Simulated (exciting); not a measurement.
# Y: 7 runs along one coordinate

System: Y (2 atoms in the cell).
Method: Kohn-Sham DFT of a periodic cell, PBEsol, all-electron LAPW+lo, shipped species files, no spin polarisation (exciting sodium).

The 7 runs differ only in the geometry, by an even scaling of the cell at fixed fractional positions. The structure derives from an entry of the Crystallography Open Database.

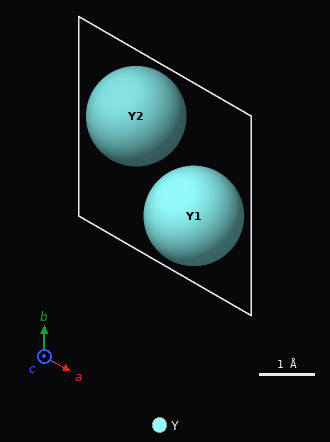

Figure 1. The structure of run 4 (spheres-only view of the cell of the calculation, along the c axis; atoms are numbered from 1 in the order of the input). An atom can appear more than once, as a periodic image.

## Input of run 4
```
<input>
  <title>Y</title>
  <structure speciespath="./" tshift="false">
    <crystal scale="1">
      <basevect>6.892587066960 0.000000000000 0.000000000000</basevect>
      <basevect>-3.446293533480 5.969155497853 0.000000000000</basevect>
      <basevect>0.000000000000 0.000000000000 10.829264529780</basevect>
    </crystal>
    <species speciesfile="Y.xml" rmt="2.3">
      <atom coord="0.666666666700 0.333333333300 0.750000000000"/>
      <atom coord="0.333333333300 0.666666666700 0.250000000000"/>
    </species>
  </structure>
  <groundstate do="fromscratch" ngridk="8 8 5" rgkmax="9" gmaxvr="14" lmaxapw="10" lmaxmat="10" lmaxvr="8" xctype="GGA_PBE_SOL" stype="Fermi Dirac" swidth="0.00183747" nempty="18" ValenceRelativity="iora*" epsengy="1e-05" epspot="1e-05" maxscl="60" tforce="true" outputlevel="normal"/>
</input>
```

Command:
```bash
OMP_NUM_THREADS=1 exciting_smp
```

Run 5 has the same physical settings and fractional positions; its lattice vectors (Å) are:
```
   3.671556    0.000000    0.000000
  -1.835778    3.179660    0.000000
   0.000000    0.000000    5.768552
```

## Results, with one run withheld

```csv
run,volume per atom (Å³),"free energy per atom, from the lowest run given (meV)"
1,31.031,0.00
2,31.691,0.05
3,32.351,3.68
4,33.012,10.42
5,33.672,?
6,34.332,32.70
7,34.992,47.64
```

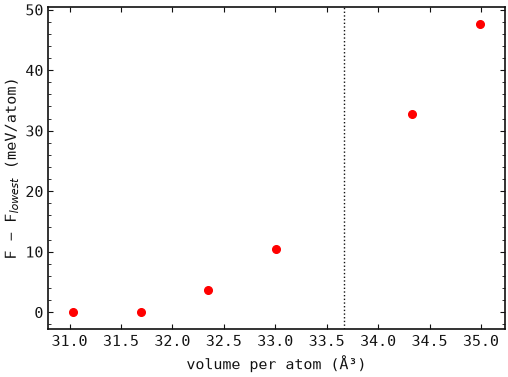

Figure 2. Free energy per atom of the runs given; the dotted line marks run 5.

What should run 5 give?

A cubic polynomial in V^(−2/3) (the Birch–Murnaghan form), fitted to the 6 runs given, misses them by at most 0.04 meV per atom. With x = V^(−2/3) − 0.09749 Å⁻², it reads F = 8.5214 − 5819.5 x + 9.5922e+05 x² − 4.222e+06 x³ (meV per atom). At run 5 it gives 20.21 meV per atom, and the run itself gives 20.21. The fit has its minimum at 31.346 Å³ per atom, where V d²F/dV² gives 42.3 GPa. Cell shape and fractional positions are held, so this is the stiffness under even scaling; the relaxed bulk modulus wasn't computed.

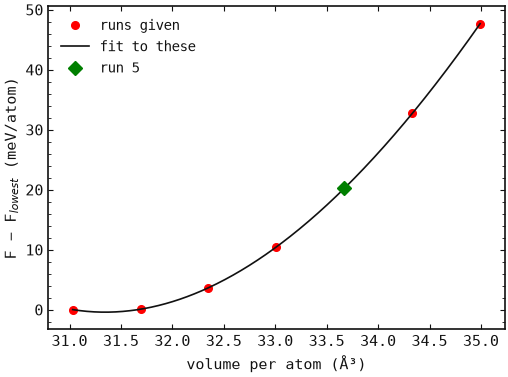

Figure 3. The fit and the withheld run.

## Some lines of the output (run 5)
```
[...]
 Total energy                               :     -6767.48879855
 Fermi energy                               :         0.24538961
 DOS at Fermi energy (states/Ha/cell)       :       140.73785563
 Absolute change in total energy   (target) :  0.141853E-04  ( 0.100000E-04)
 Total energy                               :     -6767.48879279
 Fermi energy                               :         0.24538960
 DOS at Fermi energy (states/Ha/cell)       :       140.73756513
 Absolute change in total energy   (target) :  0.576477E-05  ( 0.100000E-04)
 Total energy                               :     -6767.48879288
 Fermi energy                               :         0.24538958
 DOS at Fermi energy (states/Ha/cell)       :       140.73765484
 Absolute change in total energy   (target) :  0.984273E-07  ( 0.100000E-04)
 Total energy                               :     -6767.48879373
 DOS at Fermi energy (states/Ha/cell)       :       140.73764650
```

Wall-clock times with 2 atoms in the input: PBEsol equation of state (6 runs), 66 s to 1.8 min each; PBEsol single point, 84 s. They ran on one thread of Intel Xeon 6975P-C (Granite Rapids). Each time covers all that its run computed. The hosts were shared with other jobs.
